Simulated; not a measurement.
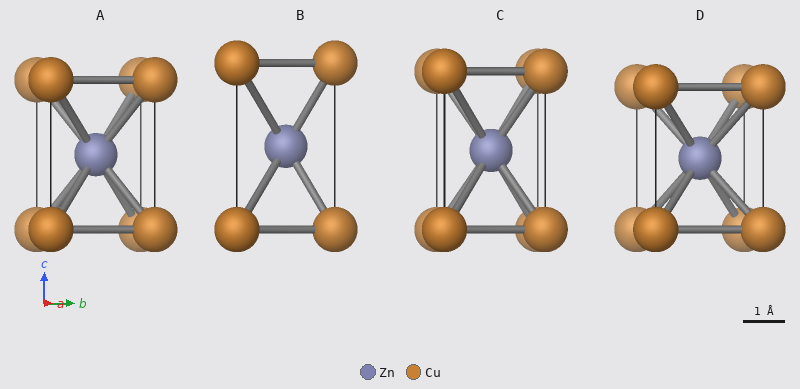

4 geometries from one relaxation of solid ZnCu (built on the database_65 type), in shuffled order. A ball-and-stick model of the cell of the calculation, seen along the a axis.

Case: structure listed in a database for this formula (Cmmm, No. 65).

Level of theory: DFT PBE, scalar-relativistic, plane waves, PAW. (plane-wave cutoff 420 eV; k-point mesh 22 × 22 × 14; occupations gaussian; smearing width 0.1 eV; no spin polarisation; cell and atoms relaxed; force threshold 0.01 eV/Å; at most 80 steps)

**Put them in the order of the run, from the start to the converged end.**

B, C, A, D. They are steps 0, 3, 9, 19, at +41.4 meV per atom, +27.4 meV per atom, +8.5 meV per atom relative to the last. No atom moves by more than 0.005 Å relative to the cell. The drawn cell changes as follows: a = b 2.591 → 2.709 Å (+4.5 %), c 4.141 → 3.549 Å (−14.3 %), γ 109.9° → 90.0°; the volume changes by −0.4 %. Some distances before and after: Cu–Zn 2.964 → 2.611 Å, Cu–Cu 2.591 → 2.709 Å, Zn–Zn 2.591 → 2.709 Å, Cu–Zn 2.550 → 2.611 Å. The space group (tolerance 0.01 Å) goes from Cmmm (No. 65) to P4/mmm (No. 123). After 15 accepted moves (19 points after the start) the energy has fallen by 41.4 meV per atom. All forces vanish by symmetry, so only the cell relaxes. Pressure: 0.20 GPa at the start and 0.00 GPa at the end. The line search rejected the trial step at point 5 of the run, counted from 0. The SCF was repeated 3 times at an unchanged geometry on a basis and grid sized afresh for the cell, which shifted the energy by 6.7 meV per atom at most. The run took roughly 25 core-minutes on a shared host.
